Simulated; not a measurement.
Al4Ga4N8F (cell charge −1, with a compensating background) (cell with a defect)

The calculation's input:

```
crystal:
  lattice:
    - [3.1682734759, 3.1682734759, -4.4631407588]
    - [-3.1682734759, 3.1682734759, 4.4631407588]
    - [3.1682734759, -3.1682734759, 4.4631407588]
  atoms:
    - { symbol: Al, position: [0.5, 0.5, 0.5] }
    - { symbol: Al, position: [0.5, 0.0, 0.0] }
    - { symbol: Al, position: [0.0, 0.0, 0.5] }
    - { symbol: Al, position: [0.0, 0.5, 0.0] }
    - { symbol: Ga, position: [0.5, 0.5, 0.0] }
    - { symbol: Ga, position: [0.5, 0.0, 0.5] }
    - { symbol: Ga, position: [0.0, 0.0, 0.0] }
    - { symbol: Ga, position: [0.0, 0.5, 0.5] }
    - { symbol: "N", position: [0.25, 0.3691374581, 0.6191374581] }
    - { symbol: "N", position: [0.25, 0.8691374581, 0.1191374581] }
    - { symbol: "N", position: [0.75, 0.8691374581, 0.6191374581] }
    - { symbol: "N", position: [0.75, 0.3691374581, 0.1191374581] }
    - { symbol: "N", position: [0.25, 0.3808625419, 0.1308625419] }
    - { symbol: "N", position: [0.25, 0.8808625419, 0.6308625419] }
    - { symbol: "N", position: [0.75, 0.8808625419, 0.1308625419] }
    - { symbol: "N", position: [0.75, 0.3808625419, 0.6308625419] }
    - { symbol: F, position: [0.4824096696, 0.2324170488, 0.2498459652] }
total_charge: -1
basis:
  ecutwfc: 420
  xc_grid: 2
kpoints:
  mp_grid: { grid: [3, 3, 3], shift: [0.0, 0.0, 0.0] }
hamiltonian:
  xc: pbe
scf:
  occupations: { method: gaussian, width: 0.02 }
output:
  forces: true
  stress: false
  eigenvalues: true
  write_density: true
  write_potential: true
  elf: true
  volumetric_format: npy
relax:
  adjacent_minimum: "off"
  f_tol: 0.02
  max_steps: 60
```

Launched as:

```sh
dft run input.yaml --threads 4 --pin off --max-ram 10240MiB --backend cpu --events-out ev --progress --plain --runs-dir out
```

The fields are those of the run's last geometry, not of the input's.

Theory: DFT PBE, scalar-relativistic, plane waves, PAW.

The density is the valence pseudo-density of a PAW calculation; it isn't the true density close to the nuclei.

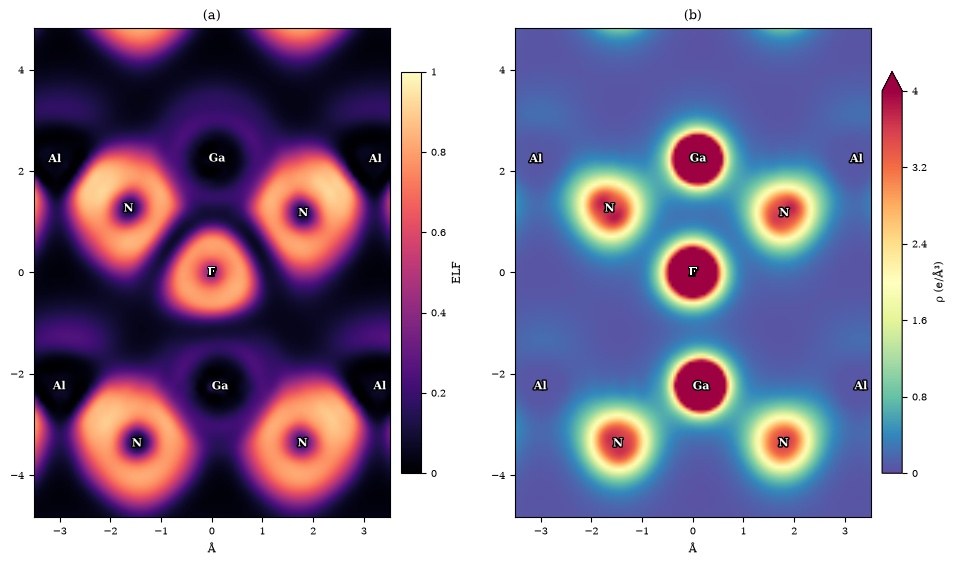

Figure 1. (a) ELF; (b) valence electron density on the (011) plane of the calculation cell.

**What does the map show?**

The section cuts through Al, Ga, N and F sites. Al–N (1.75 Å): ρ at the midpoint is about 0.9 e/Å³; the ELF peaks at about 0.95 in the valence shell of N, 0.7 Å from its nucleus, and is about 0.90 at the midpoint. Ga–N (2.00 Å): the density is about 0.69 e/Å³ at the midpoint; the ELF peaks at about 0.85 in the valence shell of N, 0.7 Å from its nucleus, and is about 0.50 at the midpoint. Ga–F (2.25 Å): the density is about 0.29 e/Å³ at the midpoint; the ELF is about 0.10 at the midpoint: no localised pair shows between them. Al–N (1.91 Å): ρ at the midpoint is about 0.68 e/Å³; the ELF peaks at about 0.90 between the atoms: a shared but strongly polarised pair. Between the atoms the lowest density in this plane is 0.04 e/Å³.

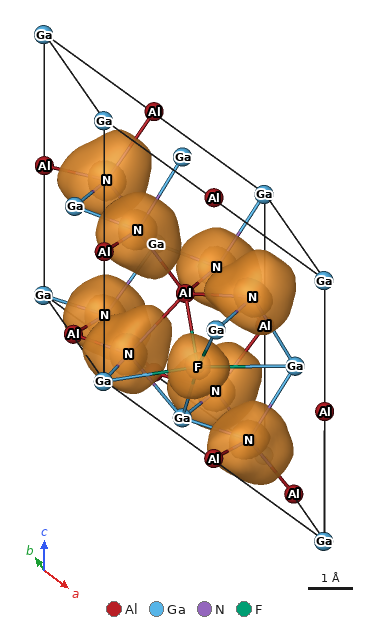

Figure 2. Isosurface of the ELF at 0.7 (orange), seen slightly off an axis. Only the valence region is drawn (cores and ρ < 0.01 e/Å³ removed). Sticks mark near contacts.

**Describe the localisation domains.**

The surface consists of eight regions on N in which the atom's valence shell and bonds are merged and one region wrapped around F (its valence shell), counted in one cell of 17 atoms. Regions shared between cells count once.


 Al–F (1.89 Å): the ELF peaks at about 0.80 in the valence shell of F, 0.6 Å from its nucleus, and is about 0.55 at the midpoint.

**Does the calculation make it a metal, or give it a gap?**

It is gapped, with a Kohn–Sham gap of 1.7 eV at the computed k-points, an upper bound to the gap of this method.

Time and hardware: a run of the PBE relaxation behind this (17 atoms in its input) took 88 s of wall time on 4 threads of Arm Neoverse V2, with a peak memory of 0.69 GiB. The host was shared, and the program was a development build.
